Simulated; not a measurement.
The coordinates of a crystal:

```yaml
crystal:
  lattice:
    - [3.90365, 0.00000, 0.00000]
    - [0.00000, 3.90365, 0.00000]
    - [0.00000, 0.00000, 3.90365]
  atoms:
    - { symbol: Ga, position: [0.50000, 0.00000, 0.00000] }
    - { symbol: N, position: [0.00000, 0.00000, 0.00000] }
    - { symbol: Ga, position: [0.50000, 0.50000, 0.50000] }
    - { symbol: N, position: [0.00000, 0.50000, 0.50000] }
    - { symbol: Ga, position: [0.00000, 0.00000, 0.50000] }
    - { symbol: N, position: [0.50000, 0.00000, 0.50000] }
    - { symbol: Ga, position: [0.00000, 0.50000, 0.00000] }
    - { symbol: N, position: [0.50000, 0.50000, 0.00000] }
```

Characterise the structure given above.

Chemical formula GaN. Space group Fm-3m (No. 225), lattice face-centred cubic. Type of structure: rock salt (NaCl type). One cell contains 4 Ga, 4 N, 8 atoms in all. Around each Ga lie six N in an octahedral arrangement at 1.95 Å. N bonds to six Ga in an octahedral arrangement at 1.95 Å. The bonds build a three-dimensional framework.

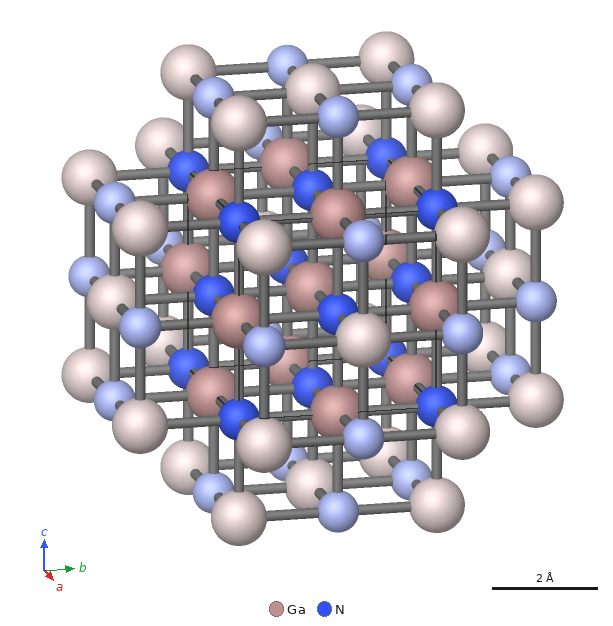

Ball-and-stick drawing of the structure, looking slightly off an axis. The lines enclose the conventional unit cell; boundary atoms appear with their images. Periodic images bonded to atoms of the box are shown as well, in fainter colours. Colours: gallium pink, nitrogen blue.

Provenance: a structure as deposited in the Crystallography Open Database. The cell was then strained or its atoms displaced on purpose. It was run through an electronic-structure code as a DFT input.

At this level of theory the cell isn't at rest (compressed, at 92 GPa), so its distances can differ from those at equilibrium, the more so the softer the solid.

Cost: the run behind this (2 atoms in its input) took 10 s (wall time) on one thread of Arm Neoverse V2, with a peak memory of 0.34 GiB. Command: `dft run input.yaml --threads 1 --pin off --max-ram 3072MiB --backend cpu --events-out ev --progress --plain --runs-dir out`. The host was shared, so the time is rough. The program was a development build.
